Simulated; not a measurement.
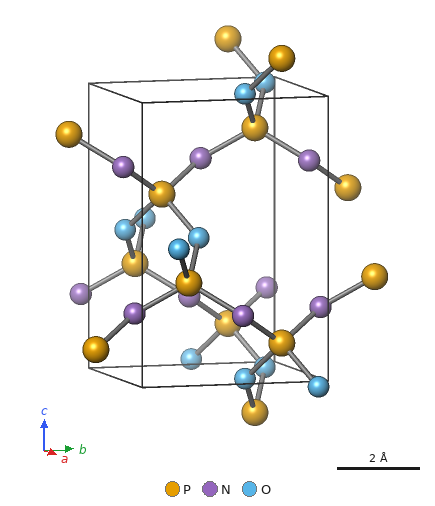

Figure: ball-and-stick view slightly off an axis. Thin lines show the conventional unit cell, with boundary atoms drawn in all their periodic places. Outside the box, the atoms bonded to those within are drawn.

PNO, space group I2_12_12_1 (No. 24), a = 4.446 Å, b = 4.772 Å, c = 7.024 Å, α = 90.00°, β = 90.00°, γ = 90.00°. The structure was taken from a structure listed in the Materials Project. Earlier steps of the study, as a rule a relaxation of our own, may have changed the cell and positions, so they can lie some per cent off the listed ones. It was run through an electronic-structure code as a DFT input.

This one geometry was computed with an electronic-structure code (DFT, plane waves, PAW) at six levels of theory: PBE, HSE06, LDA, PBE0, r2SCAN0 and r2SCAN. It was relaxed beforehand with r2SCAN.

> Which level gives the highest pressure at this volume, and what does that say about its equilibrium volume?

Highest: PBE (6.2 GPa), which points to the largest equilibrium volume. Lowest, with the smallest volume: r2SCAN0 (-4.3 GPa). Levels within 0.5 GPa of each other can't be told apart.

> How does the band gap change with the level of theory?

LDA: a gap of 5.05 eV, indirect; PBE: a gap of 5.25 eV, indirect; r2SCAN: a gap of 5.81 eV, indirect; HSE06: a gap of 6.74 eV, indirect; PBE0: a gap of 7.51 eV, indirect; r2SCAN0: a gap of 7.84 eV, indirect.

> Collect the results in a table.

| level | cutoff (eV) | k-mesh of the run's cell | gap (eV) | pressure (GPa) |
| --- | --- | --- | --- | --- |
| PBE | 420 | 8×8×8 | 5.25 | 6.2 |
| HSE06 | 420 | 4×4×4 | 6.74 | -0.6 |
| LDA | 420 | 8×8×8 | 5.05 | -1.8 |
| PBE0 | 420 | 4×4×4 | 7.51 | -0.7 |
| r2SCAN0 | 500 | 4×4×4 | 7.84 | -4.3 |
| r2SCAN | 500 | 8×8×8 | 5.81 | 0.0 |

Gaps are taken on the k-mesh, the band path or extra points of each run.

Wall times with 6 atoms in the input: LDA single point, 5.5 s; PBE band structure, 6.8 s; r2SCAN single point, 11 s; PBE0 single point, 26 s; HSE06 single point, 26 s; r2SCAN0 single point, 43 s. They ran on 4 threads of Arm Neoverse V2. Launch command: `dft run input.yaml --threads 4 --pin off --max-ram 5529MiB --backend cpu --events-out ev --progress --plain --runs-dir out`. Each time covers all that its run computed. The hosts were shared, so the times are rough. The program was a development build.
